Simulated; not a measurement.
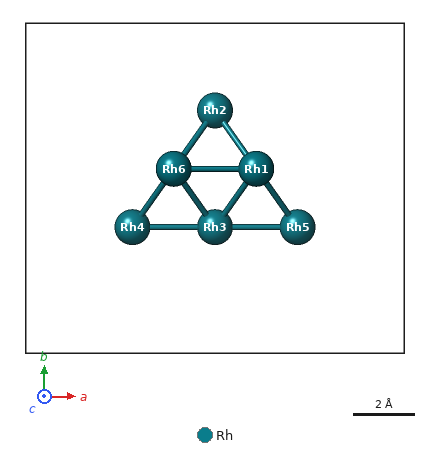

This is the input geometry for a relaxation of a wire of composition Rh. Style: ball-and-stick. Shown: the 2 repeat of the cell, with the vacuum cut short, along the c axis.

Case: wire along [1 1 0], 6 atoms a period.

Theory: DFT PBE, scalar-relativistic, plane waves, PAW.

The input:
```yaml
crystal:
  lattice:
    - [14.4, 0.0, 0.0]
    - [0.0, 13.1, 0.0]
    - [0.0, 0.0, 2.7082034564]
  atoms:
    - { symbol: Rh, position: [0.5940348422, 0.5, 0.0] }
    - { symbol: Rh, position: [0.5, 0.6461823686, 0.5] }
    - { symbol: Rh, position: [0.5, 0.3538176314, 0.5] }
    - { symbol: Rh, position: [0.3119303155, 0.3538176314, 0.5] }
    - { symbol: Rh, position: [0.6880696845, 0.3538176314, 0.5] }
    - { symbol: Rh, position: [0.4059651578, 0.5, 0.0] }
basis:
  ecutwfc: 420
kpoints:
  mp_grid: { grid: [1, 1, 20] }
hamiltonian:
  xc: pbe
scf:
  occupations: { method: gaussian, width: 0.05 }
output:
  forces: true
  stress: true
  eigenvalues: true
  populations: true
  write_density: true
  write_potential: true
  elf: true
  volumetric_format: npy
relax:
  adjacent_minimum: "off"
  f_tol: 0.02
  max_steps: 45
  cell: { fix: [a, b, alpha, beta, gamma], stress_tol: 0.03 }
```

Command:
```bash
dft run input.yaml --threads 4 --pin off --max-ram 11264MiB --backend cpu --events-out ev --progress --plain --runs-dir out
```

What does the optimiser find from here?

Answer. The energy falls by 0.919 eV per cell of the calculation in 7 accepted moves (8 points after the start). The largest force component goes from 1.6 to 0.018 eV/Å. At 1 point the geometry stayed and the basis and grid were re-selected for the new cell (energy shift of 3.2 meV per cell of the calculation at most each time). The largest moves relative to the centre of the atoms, 0.28 Å, are those of Rh4 and Rh5. Along the periodic axis the drawn cell goes c 5.416 → 5.168 Å (−4.6 %). Among the contacts that change: Rh3–Rh4 2.708 → 2.436 Å, Rh1–Rh1 2.708 → 2.584 Å, Rh1–Rh5 2.708 → 2.596 Å, Rh1–Rh6 2.708 → 2.815 Å. Bond angles that change, for instance: Rh1–Rh2–Rh6 60.0° → 66.2°, Rh1–Rh2–Rh6 90.0° → 95.8°, Rh3–Rh4–Rh6 60.0° → 65.2°.

History of the run:

```tsv
step	E − E(0), meV/atom	largest force component, eV/Å	note
0	0.00	1.5786	
1	-127.84	0.6981	
2	-146.38	0.3248	
3	-149.70	0.3431	
4	-152.89	0.0962	
5	-153.46	0.0559	
6	-153.67	0.0386	
7	-153.70	0.0177	
8	-153.17	0.0178	same geometry, new basis
```

The end point in the same view:

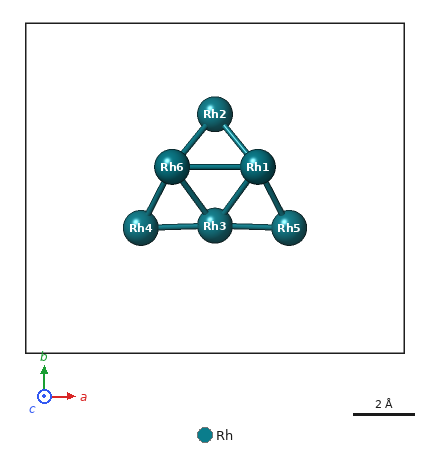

Limits of the set-up: the k-point mesh may be coarse for a cell with partly filled bands.

The PBE cell relaxation behind this (6 atoms in its input) took 1.7 min of wall time on 4 threads of AMD EPYC 7R43 (Zen 3), with a peak memory of 1.1 GiB. The host was shared, so the time is rough. The program was a development build.
